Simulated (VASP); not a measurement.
MoTe₂: optical-spectrum calculation (part 4 of 4)

The same run, continued: MoTe₂ (6 atoms in the cell); Kohn-Sham DFT of a periodic cell, PBE, VASP PAW PBE potentials, recommended, no spin polarisation (VASP 6.6.1); cutoff 520 eV, 9×9×2 k-mesh, Gaussian smearing of 0.03 eV. The structure derives from an entry of the Crystallography Open Database.

Geometry of the input (Å; fractional positions):
```
3.4957  0.0000  0.0000
-1.7478  3.0273  0.0000
0.0000  0.0000  13.6948
Te 0.3333  0.6667  0.6172
Te 0.6667  0.3333  0.1172
Te 0.3333  0.6667  0.8828
Te 0.6667  0.3333  0.3828
Mo 0.3333  0.6667  0.2500
Mo 0.6667  0.3333  0.7500
```

### CONTCAR
```
Te2Mo
   1.00000000000000
     3.4956786110000002    0.0000000000000000    0.0000000000000000
    -1.7478393055000001    3.0273464805999999    0.0000000000000000
     0.0000000000000000    0.0000000000000000   13.6948374034999993
  Te              Mo
     4     2
Direct
     0.3333333332999970    0.6666666667000030    0.6172428415994347
     0.6666666667000030    0.3333333332999970    0.1172428415994347
     0.3333333332999970    0.6666666667000030    0.8827571584005653
     0.6666666667000030    0.3333333332999970    0.3827571584005653
     0.3333333332999970    0.6666666667000030    0.2500000000000000
     0.6666666667000030    0.3333333332999970    0.7500000000000000

  0.00000000E+00  0.00000000E+00  0.00000000E+00
  0.00000000E+00  0.00000000E+00  0.00000000E+00
  0.00000000E+00  0.00000000E+00  0.00000000E+00
  0.00000000E+00  0.00000000E+00  0.00000000E+00
  0.00000000E+00  0.00000000E+00  0.00000000E+00
  0.00000000E+00  0.00000000E+00  0.00000000E+00
```

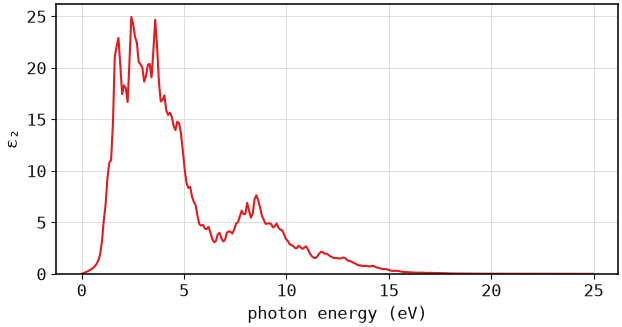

Fig. 1: Imaginary part of the dielectric function (first component that the program prints). The highest peak, 24.9, lies at 2.42 eV.

Cost: the VASP run behind this (6 atoms in its input) took 3.3 min on 2 MPI ranks of Intel Xeon Platinum 8175M (Skylake/Cascade Lake). The command was `mpirun -np 2 vasp_std > vasp.out`. The host was shared with other jobs, which can slow a run.
